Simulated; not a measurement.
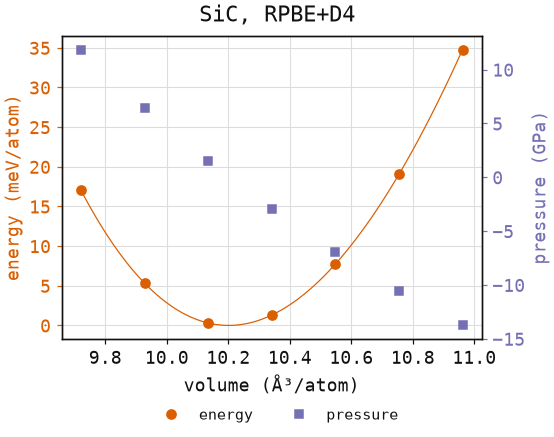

The figure shows the energy and pressure against volume for SiC, space group P6_3mc (No. 186).

The given structure:
```yaml
crystal:
  lattice:
    - [3.07600, 0.00000, 0.00000]
    - [-1.53800, 2.66389, 0.00000]
    - [0.00000, 0.00000, 5.04800]
  atoms:
    - { symbol: Si, position: [0.66667, 0.33333, 0.50000] }
    - { symbol: Si, position: [0.33333, 0.66667, 0.00000] }
    - { symbol: C, position: [0.66667, 0.33333, 0.88500] }
    - { symbol: C, position: [0.33333, 0.66667, 0.38500] }
```

Method: plane-wave DFT, no spin polarisation; energies at scaled volumes of the given cell, shape and fractions fixed, counted from the fit's minimum, third-order Birch-Murnaghan fit. Level: RPBE with D4.

```json
{"setting": "k mesh", "value": "10×10×5"}
{"setting": "occupations", "value": "Fermi–Dirac"}
{"setting": "smearing width", "value": "0.05 eV"}
{"setting": "potentials", "value": "built-in PAW"}
{"setting": "wave cutoff", "value": "420 eV"}
{"setting": "density cutoff", "value": "1680 eV"}
```

### Give the fitted equation-of-state parameters.

A third-order Birch–Murnaghan fit gives V0 = 10.20 Å³/atom, B0 = 222 GPa and B′ = 4.2.

### What does the pressure do across the range?

It falls from 11.85 GPa at volume 9.72 Å³/atom to −13.76 GPa at 10.96 Å³/atom, and changes sign near 10.20 Å³/atom.

Keep in mind: the functional was run on potentials made for another functional; the atomic fractions, and in a volume scan the shape, are frozen while scaling, which makes layered, chain and framework solids too stiff.

Cost: the RPBE+D4 equation of state behind this (4 atoms in its input) needed 10 s (wall time) on 2 threads of Arm Neoverse V2. The host was shared with other jobs. The program was a development build.
